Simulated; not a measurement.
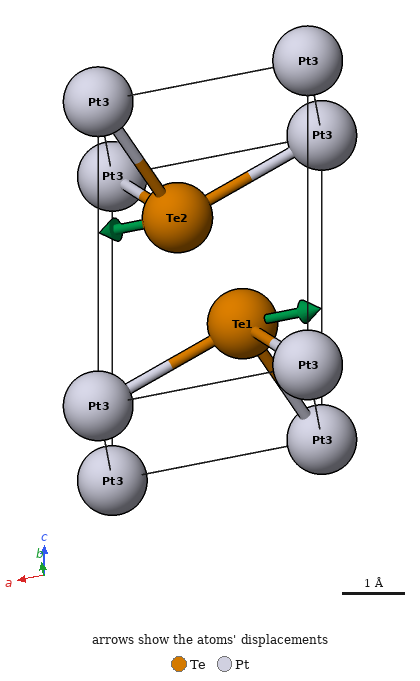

The lowest optical mode of solid Te₂Pt, space group P-3m1 (No. 164), at the zone centre. The green arrows are the displacements of the atoms (eigenvector over the root of the mass), of arbitrary overall length and sign. The picture is a ball-and-stick view of the cell of the calculation, seen from a free direction.

Computed with DFT PBEsol, scalar-relativistic, plane waves, PAW. Settings: plane-wave cutoff 420 eV; k-point mesh 12 × 12 × 8; occupations fermi dirac; smearing width 0.15 eV; no spin polarisation.

The frequencies depend somewhat on the k-mesh and the smearing.

### Is the structure stable against all modes at this point?

Yes: this softest mode has a real frequency, and so have all others here. That speaks for this wave vector alone: the rest of the zone isn't judged here. This is the E_g mode (doubly degenerate; one member of the set is drawn) at 3.17 THz, the lowest optical level, Raman-active by symmetry. The Pt atoms stay at rest; atoms of one kind move against one another, with no net shift of their sublattice.

The PBEsol phonon run behind this took 2.5 min (wall time) on one thread of Intel Xeon 6975P-C (Granite Rapids), with a peak memory of 2.3 GiB. Command: `dft run input.yaml --threads 1 --pin off --max-ram 4096MiB --backend cpu --events-out ev --progress --plain --runs-dir out`. The host was shared with other jobs. The program was a development build.
